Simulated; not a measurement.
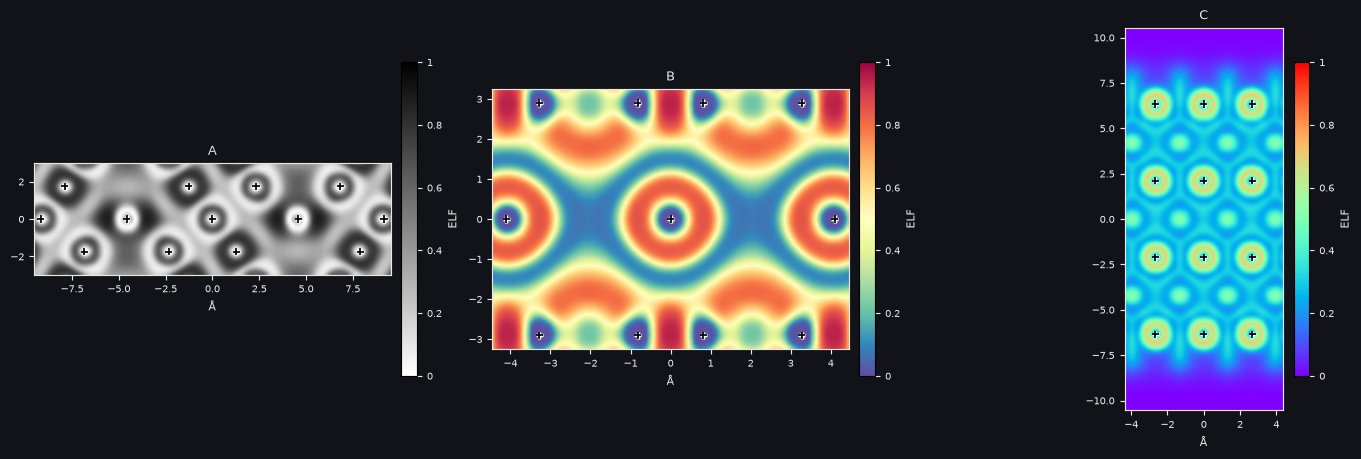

The ELF of 3 systems, each on a plane through atoms (crosses mark nuclei in the plane).

Theory: DFT LDA, scalar-relativistic, plane waves, PAW.

System 1: Ru (slab), the (010) plane of the calculation cell, a cut from vacuum to vacuum. Not relaxed (largest force component 0.9 eV/Å); computed without spin polarisation.

```
Ru
1.0
     2.67389    0.00000    0.00000
    -1.33694    2.31565    0.00000
     0.00000    0.00000   27.67927
Ru
7
Direct
  0.33333 0.66667 0.27096
  0.66667 0.33333 0.34731
  0.33333 0.66667 0.42365
  0.66667 0.33333 0.50000
  0.33333 0.66667 0.57635
  0.66667 0.33333 0.65269
  0.33333 0.66667 0.72904
```

System 2: Ti$_{3}$AlC$_{2}$, the (110) plane of the conventional cell. Space group P6₃/mmc; computed without spin polarisation.

```yaml
crystal:
  lattice:
    - [3.02811, 0.00000, 0.00000]
    - [-1.51405, 2.62242, 0.00000]
    - [0.00000, 0.00000, 18.33247]
  atoms:
    - { symbol: Ti, position: [0.00000, 0.00000, 0.00000] }
    - { symbol: Ti, position: [0.00000, 0.00000, 0.50000] }
    - { symbol: Ti, position: [0.33333, 0.66667, 0.12707] }
    - { symbol: Ti, position: [0.66667, 0.33333, 0.62707] }
    - { symbol: Ti, position: [0.33333, 0.66667, 0.37293] }
    - { symbol: Ti, position: [0.66667, 0.33333, 0.87293] }
    - { symbol: Al, position: [0.00000, 0.00000, 0.25000] }
    - { symbol: Al, position: [0.00000, 0.00000, 0.75000] }
    - { symbol: C, position: [0.33333, 0.66667, 0.56931] }
    - { symbol: C, position: [0.66667, 0.33333, 0.06931] }
    - { symbol: C, position: [0.33333, 0.66667, 0.93069] }
    - { symbol: C, position: [0.66667, 0.33333, 0.43069] }
```

System 3: LaB$_{6}$, the (101) plane of the conventional cell. Space group Pm-3m; computed without spin polarisation.

```xyz
7
Lattice="4.0990 0.0000 0.0000 0.0000 4.0990 0.0000 0.0000 0.0000 4.0990" Properties=species:S:1:pos:R:3 pbc="T T T"
La    0.0000    0.0000    0.0000
B     0.8196    2.0495    2.0495
B     2.0495    0.8196    2.0495
B     3.2795    2.0495    2.0495
B     2.0495    3.2795    2.0495
B     2.0495    2.0495    0.8196
B     2.0495    2.0495    3.2795
```

Which map belongs to which system?

Answer. Panel A is system 2, Ti$_{3}$AlC$_{2}$: the plane holds Ti, Al and C. Ti–Al (2.85 Å): the ELF is about 0.45 at the midpoint. Panel B is system 3, LaB$_{6}$: the plane holds La and B. B–B (1.64 Å): the ELF peaks at about 0.95 between the atoms. Panel C is system 1, Ru: the plane holds Ru. Ru–Ru (2.67 Å): the ELF is about 0.30 at the midpoint.

Wall times: LDA cell relaxation (2 runs, 7 to 12 atoms), 5.9 to 73 s each on 4 threads of Arm Neoverse V1; LDA single point (7 atoms), 42 s on one thread of Arm Neoverse V2. Launch command of the longest: `dft run input.yaml --threads 4 --pin off --max-ram 10240MiB --backend cpu --events-out ev --progress --plain --runs-dir out`. This isn't a like-for-like benchmark. The hosts were shared, so the times are rough. The program was a development build.
